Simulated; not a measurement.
System: ZnS, space group P6_3mc (No. 186).

The given structure:
```xyz
4
Lattice="3.8110 0.0000 0.0000 -1.9055 3.3004 0.0000 0.0000 0.0000 6.2340" Properties=species:S:1:pos:R:3 pbc="T T T"
Zn    0.0000    2.2003    0.0000
Zn    1.9055    1.1001    3.1170
S     0.0000    2.2003    2.4001
S     1.9055    1.1001    5.5171
```

Computed with an electronic-structure code: one atom of a crystal moved over a plane, all else fixed, by plane-wave density functional theory with PAW datasets, free energies less that of the undisturbed cell. Level: r2SCAN, no spin polarisation.

wave cutoff 500 eV; k mesh 6×6×4; occupations Gaussian; smearing width 0.05 eV; k shift (0, 0, 0) (mesh steps); start as given; moved atom 3; direction 1 (1, 0, 0) (Cartesian unit vector); direction 2 (0, 1, 0) (Cartesian unit vector).

What does the calculation give for the map of the energy change over displacement d2 and displacement d1? The grid: displacement d2 −0.3, −0.15, 0, 0.15, 0.3 Å; displacement d1 −0.3, −0.15, 0, 0.15, 0.3 Å.

At the origin the energy is lower than all eight neighbouring grid points, so a minimum lies at or close to the given structure. The energy change is least, 0.0000 eV/cell, at displacement d2 of 0 Å and displacement d1 of 0 Å, and largest, 0.9896 eV/cell, at displacement d2 of −0.3 Å and displacement d1 of −0.3 Å (and at equivalent points).

Energy change (eV/cell); rows displacement d1 (Å), columns displacement d2 (Å):
```tsv
	-0.3	-0.15	0	0.15	0.3
-0.3	0.9896	0.6065	0.3553	0.2995	0.5263
-0.15	0.4230	0.1992	0.0848	0.1454	0.4788
0	0.2462	0.0715	0.0000	0.0980	0.4667
0.15	0.4230	0.1992	0.0848	0.1454	0.4788
0.3	0.9896	0.6065	0.3553	0.2995	0.5263
```

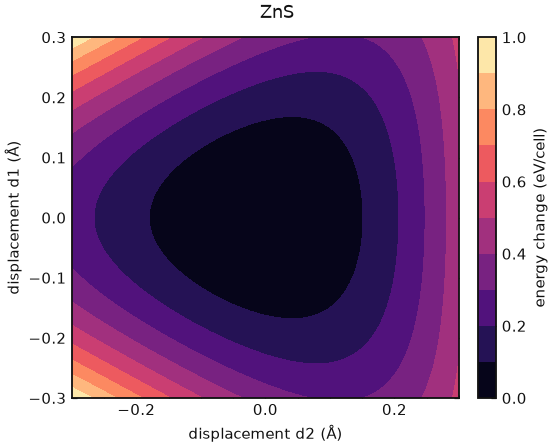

Caveats: reference crystal is not relaxed.

Timing: 15 of the runs behind this (r2SCAN single point; inputs of 4 atoms) took 9.6 to 40 s of wall time each (median 29 s), on one thread of Arm Neoverse V2. Launch command: `dft run input.yaml --threads 1 --pin off --max-ram 2560MiB --backend cpu --events-out ev --progress --plain --runs-dir out`. The hosts were shared, and the program was a development build.
